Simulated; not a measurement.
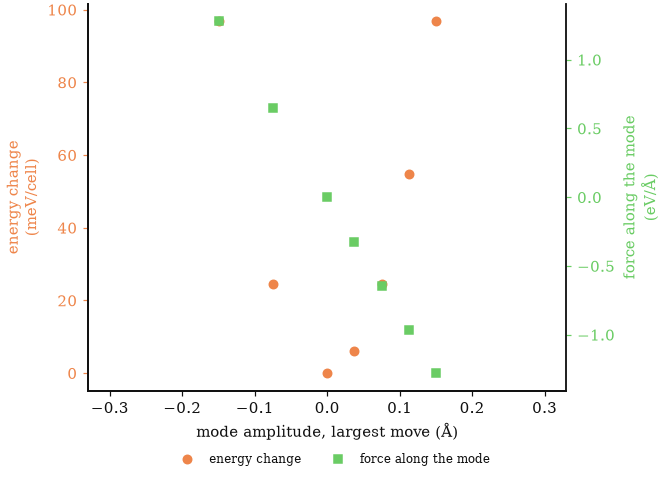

The picture above shows the energy change and force along the mode against mode amplitude for SiNi₂, space group P6_3/mmc (No. 194).

Starting cell:
```xyz
6
Lattice="3.8695 0.0000 0.0000 -1.9348 3.3511 0.0000 0.0000 0.0000 4.9268" Properties=species:S:1:pos:R:3 pbc="T T T"
Si    0.0000    2.2341    3.6951
Si    1.9348    1.1170    1.2317
Ni    0.0000    0.0000    0.0000
Ni    0.0000    0.0000    2.4634
Ni    0.0000    2.2341    1.2317
Ni    1.9348    1.1170    3.6951
```

Displacement pattern for amplitude 1 (x, y, z for each atom, in the order of the cell):
| atom | x | y | z |
| --- | --- | --- | --- |
| Si1 | 0.00 | 0.00 | 0.89 |
| Si2 | 0.00 | 0.00 | −0.89 |
| Ni3 | 0.00 | 0.00 | 0.00 |
| Ni4 | 0.00 | 0.00 | 0.00 |
| Ni5 | 0.00 | 0.00 | 1.00 |
| Ni6 | 0.00 | 0.00 | −1.00 |

Method: a normal mode of the cell frozen into a crystal at growing amplitude, by plane-wave density functional theory with PAW datasets, free energies less that of the undisturbed cell; scalar-relativistic. Level: r2SCAN, no spin polarisation.

- wave cutoff: 500 eV
- k mesh: 12×12×10
- occupations: Gaussian
- smearing width: 0.15 eV
- k shift: (0, 0, 0) (mesh steps)
- start: relaxed

The points at mode amplitude −0.225, −0.075, 0.15 and 0.3 follow from computed ones by symmetry.

The points at mode amplitude −0.3000 Å, −0.2250 Å, 0.1875 Å, 0.2250 Å, 0.2625 Å and 0.3000 Å are left out of the plot. What values does the calculation give there?

```csv
"mode amplitude, largest move (Å)",energy change (meV/cell),force along the mode (eV/Å)
-0.3000,382.9,2.53
-0.2250,216.3,1.91
0.1875,150.7,-1.59
0.2250,216.3,-1.91
0.2625,293.8,-2.22
0.3000,382.9,-2.53
```

Keep in mind: no spin polarisation, a magnetic state may lie lower.

Timing: 9 of the runs behind this (r2SCAN single point; inputs of 6 atoms) took 20 to 38 s of wall time each (median 23 s), on 1 to 2 threads of Intel Xeon Platinum 8488C (Sapphire Rapids) or virtual AMD Turin (Zen 5). Launch command of the longest: `dft run input.yaml --threads 1 --pin off --max-ram 2560MiB --backend cpu --events-out ev --progress --plain --runs-dir out`. The hosts were shared, and the program was a development build.
